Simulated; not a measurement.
AlPO4: field-gradient calculation (part 2 of 2)

AlPO4 (30 atoms in the cell); DFT, PBE, plane waves, PAW, no spin polarisation; cutoff 420 eV, 3×3×3 k-mesh, Fermi–Dirac smearing of 0.02 eV. The structure derives from a Materials Project entry. Some settings of this run were made unusual or wrong on purpose.

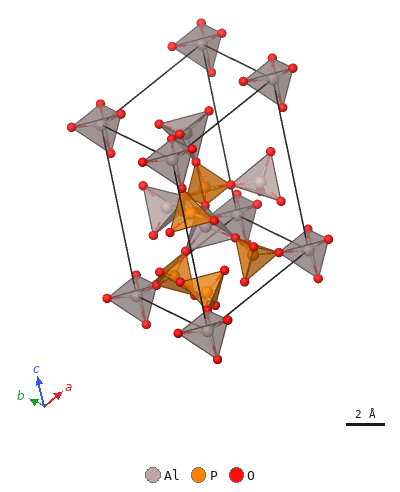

Figure 1. The structure as given in the input (polyhedral view of the cell of the calculation, seen slightly off an axis; polyhedra are completed across the faces of the cell).

Output, continued:
```
--- PAW observables at the nuclei: V_zz in 10²¹ V/m², potentials from the cell's mean, atoms counted from 1 ---
  atom   1  Al V_zz =    -0.000000   η = 0.0000   by run symmetry: forbidden   C_q = -0.0000 MHz
            electrostatic potential = -1221.457485 V   contact ρ = 10078.336015 e/Å³
  atom   2  Al V_zz =    -0.633644   η = 0.0000   by run symmetry: allowed   C_q = -2.2461 MHz
            electrostatic potential = -1221.340968 V   contact ρ = 10078.663627 e/Å³
  atom   3  Al V_zz =    -0.633644   η = 0.0000   by run symmetry: allowed   C_q = -2.2461 MHz
            electrostatic potential = -1221.340968 V   contact ρ = 10078.663627 e/Å³
  atom   4  Al V_zz =    -0.633644   η = 0.0000   by run symmetry: allowed   C_q = -2.2461 MHz
            electrostatic potential = -1221.340968 V   contact ρ = 10078.663627 e/Å³
  atom   5  Al V_zz =    -0.633644   η = 0.0000   by run symmetry: allowed   C_q = -2.2461 MHz
            electrostatic potential = -1221.340968 V   contact ρ = 10078.663627 e/Å³
  atom   6  P  V_zz =    -0.683865   η = 0.0000   by run symmetry: allowed
            electrostatic potential = -1483.116541 V   contact ρ = 16005.408210 e/Å³
  atom   7  P  V_zz =    -0.683865   η = 0.0000   by run symmetry: allowed
            electrostatic potential = -1483.116541 V   contact ρ = 16005.408210 e/Å³
  atom   8  P  V_zz =    -0.683865   η = 0.0000   by run symmetry: allowed
            electrostatic potential = -1483.116541 V   contact ρ = 16005.408210 e/Å³
  atom   9  P  V_zz =    -0.683865   η = 0.0000   by run symmetry: allowed
            electrostatic potential = -1483.116541 V   contact ρ = 16005.408210 e/Å³
  atom  10  P  V_zz =    -0.000000   η = 0.0000   by run symmetry: forbidden
            electrostatic potential = -1482.823249 V   contact ρ = 16004.784497 e/Å³
  atom  11  O  V_zz =   +10.484444   η = 0.1459   by run symmetry: allowed   C_q = -6.4849 MHz
            electrostatic potential = -614.838592 V   contact ρ = 2154.037557 e/Å³
  atom  12  O  V_zz =   +10.484444   η = 0.1459   by run symmetry: allowed   C_q = -6.4849 MHz
            electrostatic potential = -614.838592 V   contact ρ = 2154.037557 e/Å³
  atom  13  O  V_zz =   +10.484444   η = 0.1459   by run symmetry: allowed   C_q = -6.4849 MHz
            electrostatic potential = -614.838592 V   contact ρ = 2154.037557 e/Å³
  atom  14  O  V_zz =   +10.988109   η = 0.0000   by run symmetry: allowed   C_q = -6.7964 MHz
            electrostatic potential = -614.853325 V   contact ρ = 2153.181583 e/Å³
  atom  15  O  V_zz =   +10.988109   η = 0.0000   by run symmetry: allowed   C_q = -6.7964 MHz
            electrostatic potential = -614.853325 V   contact ρ = 2153.181583 e/Å³
  atom  16  O  V_zz =   +10.988109   η = 0.0000   by run symmetry: allowed   C_q = -6.7964 MHz
            electrostatic potential = -614.853325 V   contact ρ = 2153.181583 e/Å³
  atom  17  O  V_zz =   +10.484444   η = 0.1459   by run symmetry: allowed   C_q = -6.4849 MHz
            electrostatic potential = -614.838592 V   contact ρ = 2154.037557 e/Å³
  atom  18  O  V_zz =   +10.988109   η = 0.0000   by run symmetry: allowed   C_q = -6.7964 MHz
            electrostatic potential = -614.853325 V   contact ρ = 2153.181583 e/Å³
  atom  19  O  V_zz =   +10.484444   η = 0.1459   by run symmetry: allowed   C_q = -6.4849 MHz
            electrostatic potential = -614.838592 V   contact ρ = 2154.037557 e/Å³
  atom  20  O  V_zz =   +10.484444   η = 0.1459   by run symmetry: allowed   C_q = -6.4849 MHz
            electrostatic potential = -614.838592 V   contact ρ = 2154.037557 e/Å³
  atom  21  O  V_zz =   +10.484444   η = 0.1459   by run symmetry: allowed   C_q = -6.4849 MHz
            electrostatic potential = -614.838592 V   contact ρ = 2154.037557 e/Å³
  atom  22  O  V_zz =   +10.484444   η = 0.1459   by run symmetry: allowed   C_q = -6.4849 MHz
            electrostatic potential = -614.838592 V   contact ρ = 2154.037557 e/Å³
  atom  23  O  V_zz =   +10.484444   η = 0.1459   by run symmetry: allowed   C_q = -6.4849 MHz
            electrostatic potential = -614.838592 V   contact ρ = 2154.037557 e/Å³
  atom  24  O  V_zz =   +10.484444   η = 0.1459   by run symmetry: allowed   C_q = -6.4849 MHz
            electrostatic potential = -614.838592 V   contact ρ = 2154.037557 e/Å³
  atom  25  O  V_zz =   +11.251489   η = 0.0000   by run symmetry: allowed   C_q = -6.9593 MHz
            electrostatic potential = -614.664312 V   contact ρ = 2153.186763 e/Å³
  atom  26  O  V_zz =   +10.484444   η = 0.1459   by run symmetry: allowed   C_q = -6.4849 MHz
            electrostatic potential = -614.838592 V   contact ρ = 2154.037557 e/Å³
  atom  27  O  V_zz =   +11.251489   η = 0.0000   by run symmetry: allowed   C_q = -6.9593 MHz
            electrostatic potential = -614.664312 V   contact ρ = 2153.186763 e/Å³
  atom  28  O  V_zz =   +11.251489   η = 0.0000   by run symmetry: allowed   C_q = -6.9593 MHz
            electrostatic potential = -614.664312 V   contact ρ = 2153.186763 e/Å³
  atom  29  O  V_zz =   +11.251489   η = 0.0000   by run symmetry: allowed   C_q = -6.9593 MHz
            electrostatic potential = -614.664312 V   contact ρ = 2153.186763 e/Å³
  atom  30  O  V_zz =   +10.484444   η = 0.1459   by run symmetry: allowed   C_q = -6.4849 MHz
            electrostatic potential = -614.838592 V   contact ρ = 2154.037557 e/Å³
--- Band table (eV) ---
  k-point 0: bands = ["-22.0020", "-21.8717", "-21.7544", "-21.7544", "-21.7544", "-19.6828", "-19.6421", "-19.6421", "-19.6421", "-19.3389", "-19.3389", "-19.3389", "-19.2605", "-19.2605", "-19.2605", "-19.2217", "-19.2217", "-19.1934", "-19.1934", "-19.1934", "-11.1499", "-10.0537", "-9.7788", "-9.7788", "-9.7788", "-8.4696", "-8.4696", "-8.4696", "-8.1300", "-7.3924", "-7.3924", "-7.3924", "-7.1733", "-7.1733", "-7.1733", "-7.0639", "-7.0639", "-6.9861", "-6.9861", "-6.9861", "-5.2656", "-4.6296", "-4.6296", "-4.6296", "-4.5364", "-4.5364", "-4.2779", "-4.2779", "-4.2779", "-4.2408", "-4.2408", "-3.7923", "-3.7923", "-3.7923", "-3.6857", "-3.6857", "-3.5832", "-3.5832", "-3.5832", "-3.4875", "-3.4875", "-3.4875", "-3.3529", "-3.3529", "-3.3529", "-2.5975", "-2.5975", "-2.5975", "-2.3897", "-2.3897", "-2.3897", "-2.1719", "-2.1719", "-2.1719", "-1.9946", "-1.9946", "-1.5994", "-1.5994", "-1.5994", "-1.5162", "4.0476", "6.0753", "6.4602", "6.4602", "6.4602", "6.5775", "6.8879", "6.8879", "6.8879", "6.9165", "7.0256", "7.0256", "7.0256", "7.6717", "7.6717", "7.9333", "7.9333", "7.9333", "8.8074", "8.8074", "8.8074", "8.8112", "8.9817", "8.9817", "8.9817", "9.0265", "9.0265", "9.2947", "9.2947", "9.2947"]
  k-point 1: bands = ["-21.9711", "-21.8853", "-21.7804", "-21.7545", "-21.7545", "-19.6667", "-19.6409", "-19.6409", "-19.5634", "-19.3816", "-19.3379", "-19.3379", "-19.3079", "-19.2625", "-19.2625", "-19.2207", "-19.2207", "-19.1946", "-19.1946", "-19.1934", "-10.9333", "-10.3203", "-9.8878", "-9.7675", "-9.7675", "-8.4957", "-8.4957", "-8.3525", "-7.9709", "-7.5054", "-7.3568", "-7.3568", "-7.2096", "-7.2096", "-7.1736", "-7.0560", "-7.0560", "-6.9929", "-6.9830", "-6.9830", "-5.1832", "-4.6773", "-4.6390", "-4.6390", "-4.5334", "-4.5334", "-4.2703", "-4.2703", "-4.2343", "-4.2343", "-4.1745", "-3.8668", "-3.7818", "-3.7818", "-3.6939", "-3.6939", "-3.6377", "-3.5767", "-3.5767", "-3.4965", "-3.4965", "-3.4878", "-3.3694", "-3.3694", "-3.3525", "-2.6282", "-2.4996", "-2.4996", "-2.3865", "-2.3857", "-2.3857", "-2.2191", "-2.2191", "-2.1711", "-1.9345", "-1.9345", "-1.7169", "-1.7169", "-1.6008", "-1.5195", "4.4188", "5.4292", "6.0938", "6.4847", "6.4847", "6.5188", "6.7459", "6.7459", "6.8870", "7.2305", "7.2305", "7.3348", "7.7301", "7.9296", "7.9296", "8.1364", "8.2129", "8.2129", "8.3794", "8.3794", "8.4527", "8.8198", "8.8815", "8.9003", "8.9003", "9.0266", "9.0266", "9.0728", "9.2864", "9.2864"]
  k-point 2: bands = ["-21.9601", "-21.8860", "-21.7936", "-21.7545", "-21.7545", "-19.6396", "-19.6396", "-19.6306", "-19.5747", "-19.3869", "-19.3370", "-19.3370", "-19.3264", "-19.2642", "-19.2642", "-19.2209", "-19.2200", "-19.1951", "-19.1941", "-19.1941", "-10.8586", "-10.2327", "-10.1369", "-9.7572", "-9.7572", "-8.5220", "-8.5220", "-8.1206", "-8.0272", "-7.5899", "-7.3380", "-7.3380", "-7.2052", "-7.1722", "-7.1722", "-7.1398", "-7.0298", "-7.0177", "-7.0177", "-6.9225", "-5.1528", "-4.6807", "-4.6487", "-4.6487", "-4.5442", "-4.5183", "-4.2644", "-4.2644", "-4.2385", "-4.2209", "-4.1671", "-3.8781", "-3.7615", "-3.7615", "-3.7138", "-3.7086", "-3.6521", "-3.5771", "-3.5771", "-3.5015", "-3.5015", "-3.4928", "-3.3701", "-3.3701", "-3.3640", "-2.6044", "-2.4948", "-2.4948", "-2.4033", "-2.3464", "-2.3464", "-2.2042", "-2.1978", "-2.1978", "-2.0233", "-1.9036", "-1.7316", "-1.7316", "-1.6214", "-1.5205", "4.5444", "5.7038", "5.9149", "6.0793", "6.1564", "6.1564", "6.7483", "7.1365", "7.1365", "7.5329", "7.6055", "7.6055", "7.6417", "7.8855", "8.0022", "8.1221", "8.1221", "8.2583", "8.4039", "8.4159", "8.4159", "8.4844", "8.7578", "8.8937", "8.8937", "8.9829", "9.0800", "9.1905", "9.2470", "9.2470"]
  k-point 3: bands = ["-21.9410", "-21.8960", "-21.8090", "-21.7545", "-21.7511", "-19.6767", "-19.6396", "-19.5684", "-19.5125", "-19.4728", "-19.3378", "-19.3370", "-19.3217", "-19.2679", "-19.2644", "-19.2203", "-19.2199", "-19.1951", "-19.1950", "-19.1941", "-10.6403", "-10.4701", "-10.2437", "-9.7565", "-9.6324", "-8.6275", "-8.5219", "-8.0440", "-7.8793", "-7.7189", "-7.3186", "-7.2840", "-7.2497", "-7.2376", "-7.1606", "-7.0974", "-7.0706", "-7.0087", "-6.9784", "-6.9402", "-5.1198", "-4.6943", "-4.6610", "-4.6482", "-4.5391", "-4.5247", "-4.2629", "-4.2566", "-4.2331", "-4.2165", "-4.1047", "-3.9510", "-3.7699", "-3.7448", "-3.7285", "-3.7007", "-3.6573", "-3.5758", "-3.5729", "-3.5069", "-3.5054", "-3.4920", "-3.3782", "-3.3745", "-3.3610", "-2.6242", "-2.4456", "-2.4230", "-2.4086", "-2.4002", "-2.2962", "-2.2677", "-2.2208", "-2.1953", "-1.9087", "-1.8728", "-1.8293", "-1.8037", "-1.6179", "-1.5217", "4.9364", "5.3320", "5.3813", "6.0296", "6.2482", "6.6653", "7.0967", "7.1853", "7.1952", "7.2207", "7.2655", "7.5375", "7.8463", "7.9066", "8.1192", "8.2598", "8.3023", "8.3552", "8.4117", "8.4363", "8.4736", "8.6098", "8.7261", "8.7611", "8.7981", "8.9118", "8.9808", "9.0407", "9.1393", "9.1422"]
--- Löwdin populations: 30 sites ---
  site symbol       q [e]
     0     Al      1.5146
     1     Al      1.5467
     2     Al      1.5467
     3     Al      1.5467
     4     Al      1.5467
     5      P      2.7181
     6      P      2.7181
     7      P      2.7181
     8      P      2.7181
     9      P      2.6989
    10      O      6.8203
    11      O      6.8203
    12      O      6.8203
    13      O      6.8175
    14      O      6.8175
    15      O      6.8175
    16      O      6.8203
    17      O      6.8175
    18      O      6.8203
    19      O      6.8203
    20      O      6.8203
    21      O      6.8203
    22      O      6.8203
    23      O      6.8203
    24      O      6.8175
    25      O      6.8203
    26      O      6.8175
    27      O      6.8175
    28      O      6.8175
    29      O      6.8203
  spilling = 0.014650 (of n_electrons = 160.000000)
```

File populations.tsv:
```
# site	symbol	l	j	q
# orbitals = lowdin
# n_electrons = 160.000000
# spilling = 0.014650
0	Al	0_3S	-	0.475076
0	Al	1_3P	-	1.039491
1	Al	0_3S	-	0.485167
1	Al	1_3P	-	1.061483
2	Al	0_3S	-	0.485167
2	Al	1_3P	-	1.061483
3	Al	0_3S	-	0.485167
3	Al	1_3P	-	1.061483
4	Al	0_3S	-	0.485167
4	Al	1_3P	-	1.061483
5	P	0_3S	-	0.731641
5	P	1_3P	-	1.986467
6	P	0_3S	-	0.731641
6	P	1_3P	-	1.986467
7	P	0_3S	-	0.731641
7	P	1_3P	-	1.986467
8	P	0_3S	-	0.731641
8	P	1_3P	-	1.986467
9	P	0_3S	-	0.724382
9	P	1_3P	-	1.974470
10	O	0_2S	-	1.624768
10	O	1_2P	-	5.195531
11	O	0_2S	-	1.624768
11	O	1_2P	-	5.195531
12	O	0_2S	-	1.624768
12	O	1_2P	-	5.195531
13	O	0_2S	-	1.601323
13	O	1_2P	-	5.216163
14	O	0_2S	-	1.601323
14	O	1_2P	-	5.216163
15	O	0_2S	-	1.601323
15	O	1_2P	-	5.216163
16	O	0_2S	-	1.624768
16	O	1_2P	-	5.195531
17	O	0_2S	-	1.601323
17	O	1_2P	-	5.216163
18	O	0_2S	-	1.624768
18	O	1_2P	-	5.195531
19	O	0_2S	-	1.624768
19	O	1_2P	-	5.195531
20	O	0_2S	-	1.624768
20	O	1_2P	-	5.195531
21	O	0_2S	-	1.624768
21	O	1_2P	-	5.195531
22	O	0_2S	-	1.624768
22	O	1_2P	-	5.195531
23	O	0_2S	-	1.624768
23	O	1_2P	-	5.195531
24	O	0_2S	-	1.602458
24	O	1_2P	-	5.215040
25	O	0_2S	-	1.624768
25	O	1_2P	-	5.195531
26	O	0_2S	-	1.602458
26	O	1_2P	-	5.215040
27	O	0_2S	-	1.602458
27	O	1_2P	-	5.215040
28	O	0_2S	-	1.602458
28	O	1_2P	-	5.215040
29	O	0_2S	-	1.624768
29	O	1_2P	-	5.195531
```

This output came from the following input.

The input:
```yaml
crystal:
  lattice:
    - [0.0, 6.8657412783, 6.8657412783]
    - [6.8657412783, 0.0, 6.8657412783]
    - [6.8657412783, 6.8657412783, 0.0]
  atoms:
    - { symbol: Al, position: [0.0, 0.0, 0.0] }
    - { symbol: Al, position: [0.36401674, 0.90794978, 0.36401674] }
    - { symbol: Al, position: [0.36401674, 0.36401674, 0.36401674] }
    - { symbol: Al, position: [0.90794978, 0.36401674, 0.36401674] }
    - { symbol: Al, position: [0.36401674, 0.36401674, 0.90794978] }
    - { symbol: P, position: [0.13529532, 0.13529532, 0.59411404] }
    - { symbol: P, position: [0.13529532, 0.13529532, 0.13529532] }
    - { symbol: P, position: [0.59411404, 0.13529532, 0.13529532] }
    - { symbol: P, position: [0.13529532, 0.59411404, 0.13529532] }
    - { symbol: P, position: [0.5, 0.5, 0.5] }
    - { symbol: O, position: [0.98449684, 0.24177843, 0.5319463] }
    - { symbol: O, position: [0.24177843, 0.98449684, 0.5319463] }
    - { symbol: O, position: [0.24177843, 0.24177843, 0.98449684] }
    - { symbol: O, position: [0.07209765, 0.07209765, 0.78370705] }
    - { symbol: O, position: [0.78370705, 0.07209765, 0.07209765] }
    - { symbol: O, position: [0.07209765, 0.07209765, 0.07209765] }
    - { symbol: O, position: [0.98449684, 0.24177843, 0.24177843] }
    - { symbol: O, position: [0.07209765, 0.78370705, 0.07209765] }
    - { symbol: O, position: [0.24177843, 0.98449684, 0.24177843] }
    - { symbol: O, position: [0.24177843, 0.5319463, 0.98449684] }
    - { symbol: O, position: [0.98449684, 0.5319463, 0.24177843] }
    - { symbol: O, position: [0.24177843, 0.5319463, 0.24177843] }
    - { symbol: O, position: [0.24177843, 0.24177843, 0.5319463] }
    - { symbol: O, position: [0.5319463, 0.98449684, 0.24177843] }
    - { symbol: O, position: [0.43628063, 0.69115811, 0.43628063] }
    - { symbol: O, position: [0.5319463, 0.24177843, 0.24177843] }
    - { symbol: O, position: [0.43628063, 0.43628063, 0.43628063] }
    - { symbol: O, position: [0.69115811, 0.43628063, 0.43628063] }
    - { symbol: O, position: [0.43628063, 0.43628063, 0.69115811] }
    - { symbol: O, position: [0.5319463, 0.24177843, 0.98449684] }
kpoints:
  mp_grid: { grid: [3, 3, 3] }
scf:
  occupations: { method: fermi_dirac, width: 0.02 }
  mixing: { algorithm: anderson, beta: 0.001, ndim: 1 }
  max_iter: 50
hamiltonian:
  xc: pbe
  pseudopotentials: { kind: paw }
output:
  forces: true
  stress: true
  populations: true
  efg:
    quadrupole_moments_barn: { Al: 0.1466, O: -0.02558 }
    contact_densities: true
```

Launched with:
```bash
dft run input.yaml --threads 1 --pin off --max-ram 2560MiB --backend cpu --events-out ev --progress --plain --runs-dir out
```

Outcome:

```csv
quantity,value
outcome,converged
space group (tolerance 0.01 Å),F-43m (216)
electrons treated,160
free energy,−17843.3988 eV
Fermi energy,1.297 eV
gap on the k-point mesh,5.56 eV
pressure,3.68 GPa
field gradient V_zz (10²¹ V/m²),"Al 0.0000, Al −0.63, Al −0.63, Al −0.63, Al −0.63, P −0.68, P −0.68, P −0.68 (the first 8 of 30 sites)"
largest force (length of the vector),0.658 eV/Å
hardware,"1 thread of Intel Xeon (Granite Rapids), 128 GiB of memory available, shared host"
wall time,81 s
peak memory,1.2 GiB
```

A setting was made wrong on purpose: mixing far too weak (`scf.mixing`). It hardly changed the energy here: the run converged to that of the sound run within 1 meV per atom.
